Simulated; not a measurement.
# LiNbO₃: what the fields show

The calculation's input:

```
crystal:
  lattice:
    - [2.5758, 1.4871388234, 4.623]
    - [-2.5758, 1.4871388234, 4.623]
    - [0.0, -2.9742776468, 4.623]
  atoms:
    - { symbol: Li, position: [0.2815, 0.2815, 0.2815] }
    - { symbol: Li, position: [0.7815, 0.7815, 0.7815] }
    - { symbol: Nb, position: [5.5e-05, 5.5e-05, 5.5e-05] }
    - { symbol: Nb, position: [0.500055, 0.500055, 0.500055] }
    - { symbol: O, position: [0.11231, 0.35836, 0.71959] }
    - { symbol: O, position: [0.71959, 0.11231, 0.35836] }
    - { symbol: O, position: [0.35836, 0.71959, 0.11231] }
    - { symbol: O, position: [0.21959, 0.85836, 0.61231] }
    - { symbol: O, position: [0.85836, 0.61231, 0.21959] }
    - { symbol: O, position: [0.61231, 0.21959, 0.85836] }
basis:
  ecutwfc: 420
kpoints:
  mp_grid: { grid: [6, 6, 6] }
hamiltonian:
  xc: pbe
scf:
  occupations: { method: gaussian, width: 0.02 }
output:
  forces: true
  stress: true
  eigenvalues: true
  write_density: true
  write_potential: true
  elf: true
  volumetric_format: npy
relax:
  adjacent_minimum: "off"
  f_tol: 0.005
  max_steps: 80
  cell: { stress_tol: 0.05 }
```

Launched as:

```sh
dft run input.yaml --threads 2 --pin off --max-ram 5120MiB --backend cpu --events-out ev --progress --plain --runs-dir out
```

Below, planes, directions and counts refer to the conventional cell (a = 5.19 Å, b = 5.19 Å, c = 14.01 Å, α = 90.00°, β = 90.00°, γ = 120.00°).

The fields are those of the relaxed geometry.

Space group R3c.

Method: DFT PBE, scalar-relativistic, plane waves, PAW.

In a PAW calculation such maps are meaningful between the atoms, not at the nuclei.

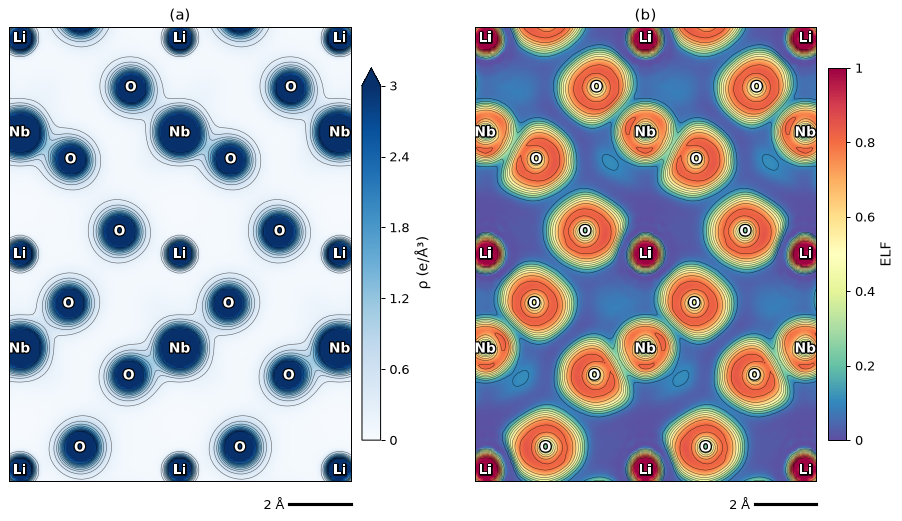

Figure 1. (a) valence pseudo-density; (b) electron localisation function on the (100) plane of the conventional cell.

### Describe what can be read from this map.

- The section cuts through Li, Nb and O sites.
- Nb–O (1.88 Å): ρ at the midpoint is about 1.2 e/Å³; the ELF peaks at about 0.80 in the valence shell of O, 0.5 Å from its nucleus, and drops to about 0.30 between the two atoms (no localised pair shows between them).
- Li–O (2.08 Å): ρ at the midpoint is about 0.26 e/Å³; the ELF peaks at about 0.85 in the valence shell of O, 0.6 Å from its nucleus, and falls to about 0 next to Li: an ionic contact with no shared pair.
- Nb–O (2.16 Å): the density is about 0.57 e/Å³ at the midpoint; the ELF peaks at about 0.85 in the valence shell of O, 0.6 Å from its nucleus, and drops to about 0.15 between the two atoms: no shared electron pair shows on this line.
- Li–O (2.27 Å): the density is about 0.18 e/Å³ at the midpoint; the ELF peaks at about 0.85 in the valence shell of O, 0.6 Å from its nucleus, and falls to about 0 next to Li: an ionic contact with no shared pair.
- Between the atoms the lowest density in this plane is 0.02 e/Å³.
- The features right at Li and Nb lie inside the PAW spheres, where the map follows smoothed inner orbitals and isn't to be read closely.

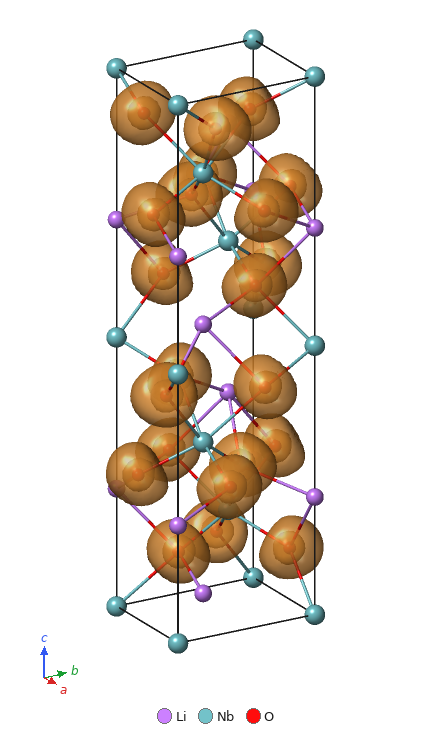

Figure 2. Isosurface of the electron localisation function at 0.75 (orange), seen slightly off an axis. Only the valence region is drawn (cores and ρ < 0.01 e/Å³ removed). Sticks mark near contacts.

### Identify the bonds, lone pairs and shells in this picture.

The surface consists of 18 regions wrapped around O (the valence shell of each), counted in one cell of 30 atoms. Regions shared between cells count once.

### Does the calculation make it a metal, or give it a gap?

It is gapped, with a Kohn–Sham gap of 3.6 eV on the k-point mesh, an upper bound to the gap of this method.
